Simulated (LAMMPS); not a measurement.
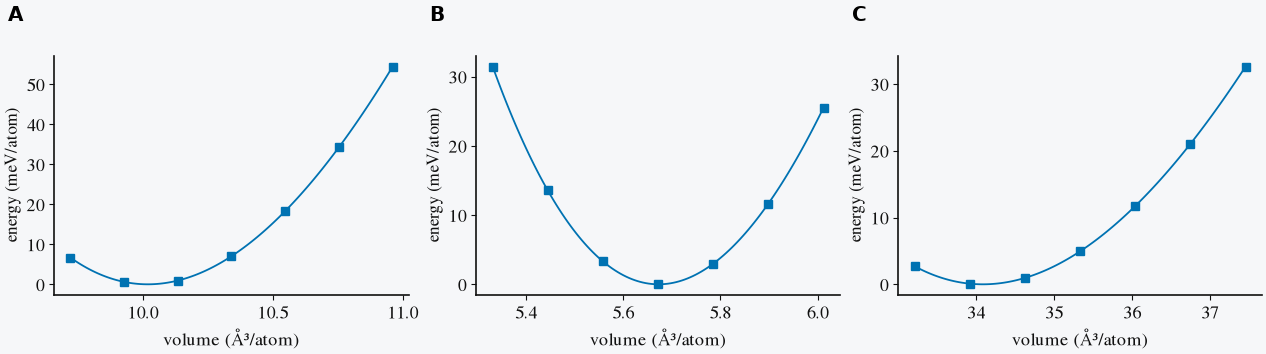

Each panel shows the energy against volume for one of these solids: C, P6_3/mmc (No. 194); CdTe, P6_3mc (No. 186); SiC, P6_3mc (No. 186).

Computed with LAMMPS 22 Jul 2025 update 4: interatomic potential or force field; energies at scaled volumes of the given cell, shape and fractions fixed unless a setting frees them, counted from the fit's minimum, third-order Birch-Murnaghan fit.

**Match the panels to the solids.**

A is SiC (energy from 0.61 meV/atom to 54.45 meV/atom, V0 10.02 Å³/atom, B0 230 GPa); B is C (energy from 0.00 meV/atom to 31.46 meV/atom, V0 5.673 Å³/atom, B0 444 GPa); C is CdTe (energy from 0.10 meV/atom to 32.61 meV/atom, V0 34.09 Å³/atom, B0 37 GPa).

For C, limits of the calculation: the atomic fractions, and in a volume scan the shape, are frozen while scaling, which makes layered, chain and framework solids too stiff.

For CdTe, limits of the calculation: the atomic fractions, and in a volume scan the shape, are frozen while scaling, which makes layered, chain and framework solids too stiff.

For SiC, limits of the calculation: the atomic fractions, and in a volume scan the shape, are frozen while scaling, which makes layered, chain and framework solids too stiff.

Time and hardware: 3 timed runs behind this took 0.09 to 0.15 s of wall time each, on one thread of various Arm Neoverse processors. Launch command: `lmp -in in.lammps -log none -nocite`. The hosts were shared, so the times are rough.
